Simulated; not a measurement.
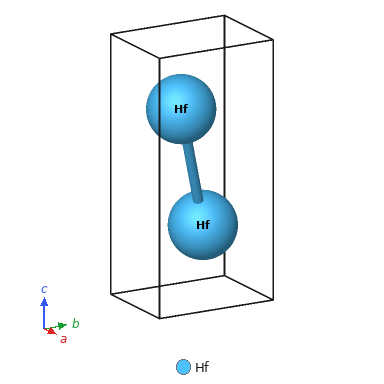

System: Hf, space group P6_3/mmc (No. 194). The picture shows the conventional cell.

The given structure:
```cif
data_structure
_symmetry_space_group_name_H-M 'P 1'
_symmetry_Int_Tables_number 1
_cell_length_a 3.1967
_cell_length_b 3.1967
_cell_length_c 5.0578
_cell_angle_alpha 90.000
_cell_angle_beta 90.000
_cell_angle_gamma 120.000
_cell_volume 44.76
loop_
_atom_site_label
_atom_site_type_symbol
_atom_site_fract_x
_atom_site_fract_y
_atom_site_fract_z
_atom_site_occupancy
Hf1 Hf 0.33333 0.66667 0.25000 1
Hf2 Hf 0.66667 0.33333 0.75000 1
```

One of the inputs:
```
crystal:
  lattice:
    - [3.1966985242, 0.0, 0.0]
    - [-1.5983492621, 2.7684221302, 0.0]
    - [0.0, 0.0, 5.0578]
  atoms:
    - { symbol: Hf, position: [0.3333333333, 0.6666666667, 0.25] }
    - { symbol: Hf, position: [0.6666666667, 0.3333333333, 0.75] }
kpoints:
  mp_grid: { grid: [13, 13, 7] }
  band_path:
    path:
      - [0.0, 0.0, 0.0]
      - [0.5, 0.0, 0.0]
      - [0.3333333333, 0.3333333333, 0.0]
      - [0.0, 0.0, 0.0]
      - [0.0, 0.0, 0.5]
      - [0.5, 0.0, 0.5]
      - [0.3333333333, 0.3333333333, 0.5]
      - [0.0, 0.0, 0.5]
      - [0.5, 0.0, 0.5]
    npoints: 14
scf:
  occupations: { method: fermi_dirac, width: 0.05 }
hamiltonian:
  xc: pbesol
  pseudopotentials: { kind: all_electron, lapw: { basis_error: 0.0005 } }
output:
  forces: true
  stress: true
  eigenvalues: true
  populations: true
  dos: { projected: true, de: 0.2, e_range: [-14, 8] }
```

Command:
```bash
dft run input.yaml --threads 1 --pin off --max-ram 3072MiB --backend cpu --events-out ev --progress --plain --runs-dir out
```

Computed with an electronic-structure code: periodic Kohn-Sham DFT of a crystal at fixed atoms, scaled to the stated factor times the given cell; pressure positive in compression, energy less spherical unpolarised free atoms. Level: PBEsol.

```tsv
setting	value
method	all-electron LAPW
relativity	scalar
k mesh	13×13×7
occupations	Fermi–Dirac
smearing width	0.05 eV
basis error target	0.5 (meV/atom)
nucleus	Gaussian
```

V(given) is 22.38 Å³/atom.

What does the calculation give for the energy less free atoms and pressure against V/V(given)? The V/V(given) takes the values 0.94, 0.98, 1.00, 1.01, 1.04.

A third-order Birch–Murnaghan fit gives V0 = 21.62 Å³/atom, B0 = 115 GPa and B′ = 4.0. The energy less free atoms is −7.8909 eV/atom at V/V(given) 0.94 and −7.8564 eV/atom at 1.04; the lowest computed point is at V/V(given) 0.98 (−7.8952 eV/atom), and no other minimum shows among the points. The pressure falls from 3.3 GPa at V/V(given) 0.94 to −7.4 GPa at 1.04, and changes sign near 0.97.

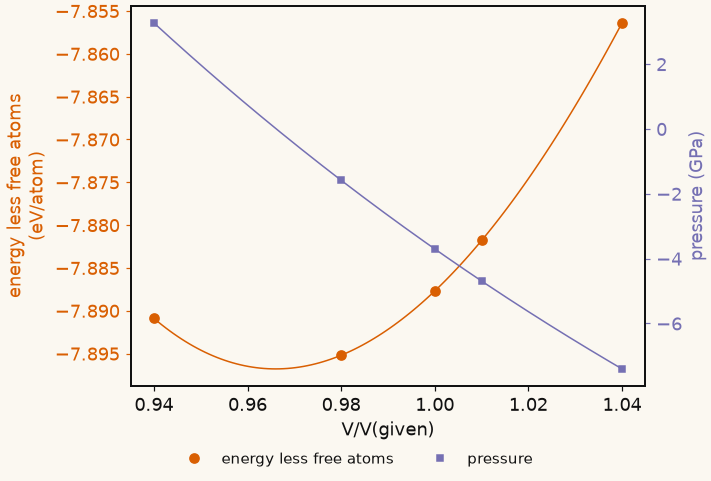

Caveats: no spin-orbit coupling on heavy atoms; the atomic fractions, and in a volume scan the shape, are frozen while scaling, which makes layered, chain and framework solids too stiff.

Time and hardware: 5 timed runs behind this (inputs of 2 atoms) took 26 to 34 s of wall time each (median 27 s), on one thread of Intel Xeon Platinum 8488C (Sapphire Rapids). The hosts were shared, and the program was a development build.
